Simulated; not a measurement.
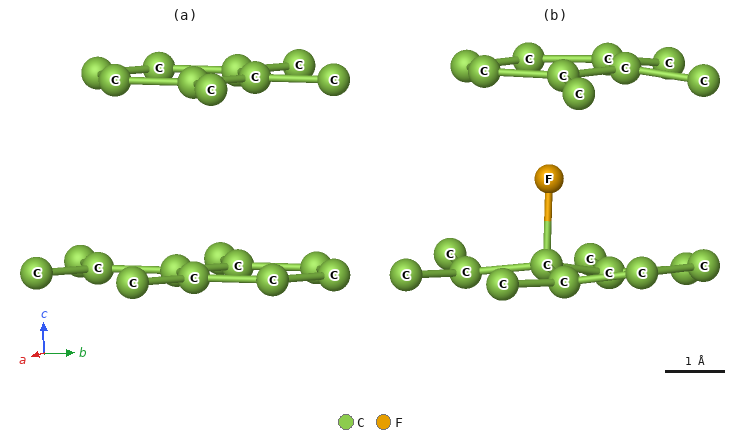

Left: perfect C. Right: the same region with one point defect, after relaxing the atoms in a supercell of 18 sites. The picture is a ball-and-stick view of the atoms within 3.3 Å of one point, seen from a free direction.

Method: DFT PBE+D3(BJ), scalar-relativistic, plane waves, PAW. Set-up: plane-wave cutoff 420 eV; k-point mesh 4 × 4 × 4; occupations gaussian; smearing width 0.01 eV; mesh shifted by (0.5, 0.5, 0.5); collinear spin. The cell is small and the k-mesh coarse, so the numbers are rough. The axes drawn are those of the host's conventional cell.

Q: Which defect is it?

A: An extra fluorine atom is put between the host's atoms (an interstitial).

The charge state of the cell is 0.

Q: What does the relaxation do around it?

A: The F atom starts with 7 C at 1.90 to 2.21 Å around its place and ends with 1 C at 1.48 Å. Of the host's atoms, a carbon atom moves furthest from its site, by 0.20 Å. The F atom itself moves about 0.38 Å from where it was put, the exact value depending on how a shift of the host is counted. Relaxing the atoms from the host's sites lowers the energy by 1.78 eV. At a tolerance of 0.02 Å the relaxed supercell has space group Cm.

Wall-clock times, where recorded: PBE+D3(BJ) single point (18 atoms), 6 s; PBE+D3(BJ) relaxation (19 atoms), 6.8 min. They ran on 4 threads of Intel Xeon Platinum 8259CL (Skylake/Cascade Lake). Each time covers all that its run computed. The machines were shared, and the program was a development build.
